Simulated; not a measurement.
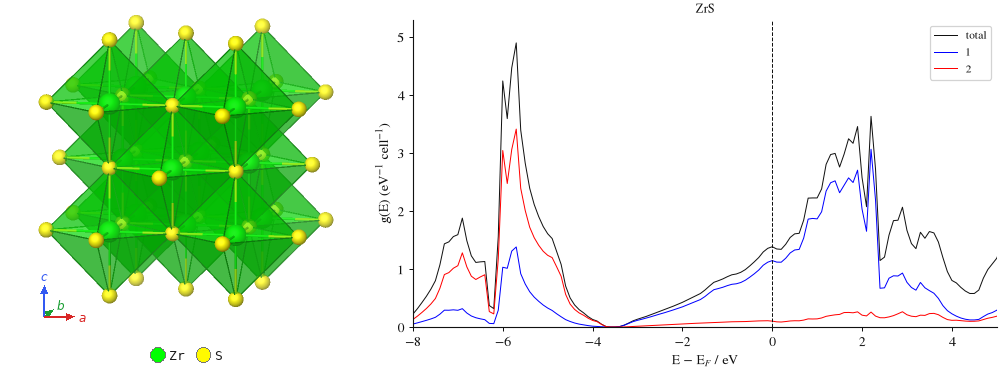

Density of states, beside the structure. Energies are counted from the Fermi level. The partial curves are projected on Löwdin-orthogonalised atomic shells.

Structure: rocksalt ZrS, space group Fm-3m, 2 atoms in the primitive cell; cubic a = 5.250 Å.

Level of theory: PBEsol, Zr d U = 2 eV, built-in PAW, no spin polarisation, no spin-orbit coupling, 9×9×9 k mesh in the self-consistent step, 420 eV cutoff, Fermi-Dirac smearing of 0.05 eV.

**The numbered curves are projections. Which is which? The candidates: S p, Zr d.**

1 is Zr d; 2 is S p.

**What is the density of states at the Fermi level?**

It is a metal. The density of states at the Fermi level is about 1.3 per eV and cell (mean within 0.25 eV), or 0.67 per atom.

The density of states comes from the program's own step for it, whose mesh and broadening can differ from those of the self-consistent step. The PAW data sets were made with another functional. The cell is at −4 GPa in this functional.

The run behind this (2 atoms in its input) took 2.5 s on 2 threads of Intel Xeon 6975P-C (Granite Rapids), with a peak memory of 0.33 GiB. The host was shared with other jobs. The program was a development build.
